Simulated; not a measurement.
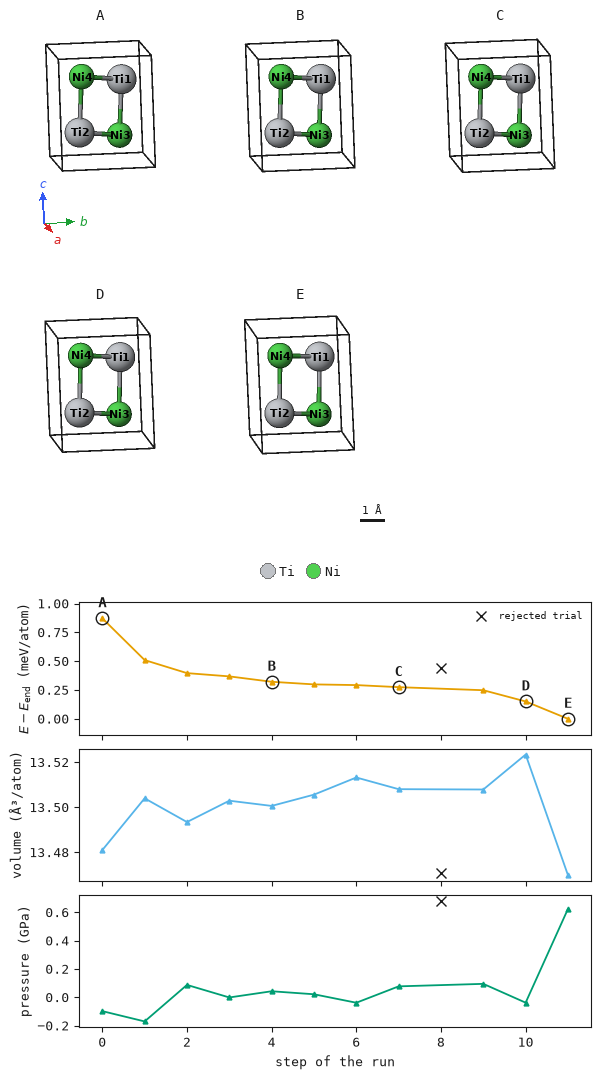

Frames of a relaxation of crystalline TiNi (set up in P2_1/m), marked on the history of the run. The picture is a ball-and-stick view of the cell of the calculation, seen slightly off an axis.

These are results of an electronic-structure code, DFT r2SCAN, scalar-relativistic, plane waves, PAW, not measurements.

The input:
```yaml
crystal:
  lattice:
    - [2.8882740332, 0.0, -0.084458895]
    - [0.0, 4.0135676211, 0.0]
    - [-0.793531926, 0.0, 4.6749230137]
  atoms:
    - { symbol: Ti, position: [0.3911632536, 0.75, 0.7157066542] }
    - { symbol: Ti, position: [0.6088367464, 0.25, 0.2842933458] }
    - { symbol: Ni, position: [0.0588653039, 0.75, 0.1714397757] }
    - { symbol: Ni, position: [0.9411346961, 0.25, 0.8285602243] }
basis:
  ecutwfc: 500
kpoints:
  mp_grid: { grid: [14, 10, 10] }
hamiltonian:
  xc: r2scan
scf:
  occupations: { method: gaussian, width: 0.1 }
output:
  forces: true
  stress: true
  eigenvalues: true
relax:
  adjacent_minimum: "off"
  f_tol: 0.005
  max_steps: 80
  cell: { stress_tol: 0.05 }
```

Launched with:
```bash
dft run input.yaml --threads 1 --pin off --max-ram 2560MiB --backend cpu --events-out ev --progress --plain --runs-dir out
```

Describe the path.

Answer. The run was cut off at its time limit before the relaxation converged, so the last structure is only a point on the way. The largest moves relative to the cell, 0.088 Å, are those of Ti1 and Ti2. Ti1 goes along −a. Largest moves by element: Ti 0.088 Å, Ni 0.075 Å. The drawn cell changes as follows: a 2.890 → 2.904 Å (+0.5 %), b 4.014 → 3.966 Å (−1.2 %), c 4.742 → 4.893 Å (+3.2 %), β 101.3° → 107.1°; the volume changes by −0.1 %. Near-neighbour distances that change, for instance: Ti1–Ti2 3.392 → 3.187 Å, Ti1–Ti2 (another image) 3.019 → 3.165 Å, Ti1–Ni3 2.531 → 2.582 Å, Ti1–Ni4 2.551 → 2.513 Å. The space group stays P2_1/m (No. 11). The energy falls by 0.9 meV per atom in 10 accepted moves (11 points after the start). Largest force component: 0.052 eV/Å at the start, 0.035 eV/Å at the end. Pressure: −0.10 GPa at the start and 0.62 GPa at the end. The line search rejected the trial step at point 8 of the run, counted from 0. The run took 50 min on 1 thread of Arm Neoverse N1 (shared host), peak memory 1.1 GiB. From step 0 to 4: Ni atoms move most (0.02 Å), volume +0.1 %, energy −0.6 meV per atom. From step 4 to 7: Ti atoms move most (0.02 Å), energy 0.0 meV per atom. From step 7 to 10: Ti atoms move most (0.03 Å), volume +0.1 %, energy −0.1 meV per atom. From step 10 to 11: Ti atoms move most (0.03 Å), volume −0.4 %, energy −0.2 meV per atom.

Limits of the set-up: an element that often carries a moment was run without spin polarisation.
